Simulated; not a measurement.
Input

```
crystal:
  lattice:
    - [-1.884384245, 1.884384245, 4.7792089894]
    - [1.884384245, -1.884384245, 4.7792089894]
    - [1.884384245, 1.884384245, -4.7792089894]
  atoms:
    - { symbol: Ti, position: [0.0, 0.0, 0.0] }
    - { symbol: Ti, position: [0.75, 0.25, 0.5] }
    - { symbol: O, position: [0.9574290304, 0.4574290304, 0.5] }
    - { symbol: O, position: [0.2074290304, 0.2074290304, 0.0] }
    - { symbol: O, position: [0.5425709696, 0.0425709696, 0.5] }
    - { symbol: O, position: [0.7925709696, 0.7925709696, 0.0] }
kpoints:
  mp_grid: { grid: [8, 8, 8] }
hamiltonian:
  xc: r2scan
  dispersion: rvv10
scf:
  occupations: { method: fermi_dirac, width: 0.03 }
relax:
  f_tol: 0.01
  cell: {}
  max_steps: 120
output:
  write_density: true
  write_potential: true
  elf: true
  volumetric_format: npy
```

Run with:

```sh
dft run input.yaml --threads 2 --pin off --max-ram 2211MiB --backend cpu --events-out ev --progress --plain --runs-dir out
```

Below, planes, directions and counts refer to the conventional cell (a = 3.78 Å, b = 3.78 Å, c = 9.53 Å, α = 90.00°, β = 90.00°, γ = 90.00°).

The fields are those of the relaxed geometry.

Space group I4₁/amd; a cell that goes back to a database of computed crystals (as listed there, or changed since), not necessarily the ambient phase; started from the database structure prototype, which need not be the ambient phase; computed without spin polarisation.

Method: DFT, r2SCAN+rVV10, plane waves, PAW.

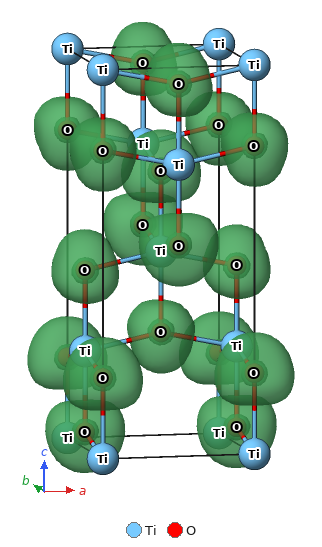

TiO2. Isosurface of the electron localisation function at 0.65 (green), seen slightly off an axis. Only the valence region is drawn (cores and ρ < 0.01 e/Å³ removed). Sticks mark near contacts.

In a PAW calculation such maps are meaningful between the atoms, not at the nuclei.

Question: Describe the localisation domains.

Answer: At this value the surface marks out eight regions wrapped around O (the valence shell of each), counted in one cell of 12 atoms. Regions shared between cells count once.

Values along some short contacts:
Ti–O (1.93 Å): the ELF peaks at about 0.80 in the valence shell of O, 0.6 Å from its nucleus, and is about 0.20 at the midpoint: no localised pair shows between them. Ti–O (1.98 Å): the ELF peaks at about 0.85 in the valence shell of O, 0.6 Å from its nucleus, and is about 0.20 at the midpoint; no shared electron pair shows on this line.

Question: Metal or insulator at this level of theory?

Answer: It is gapped, with a Kohn–Sham gap of 2.6 eV on the k-point mesh, an upper bound to the gap of this method.

Run time: the r2SCAN+rVV10 relaxation behind this (6 atoms in its input) took 67 s on 2 threads of Arm Neoverse V1, with a peak memory of 0.89 GiB. The host was shared, and the program was a development build.
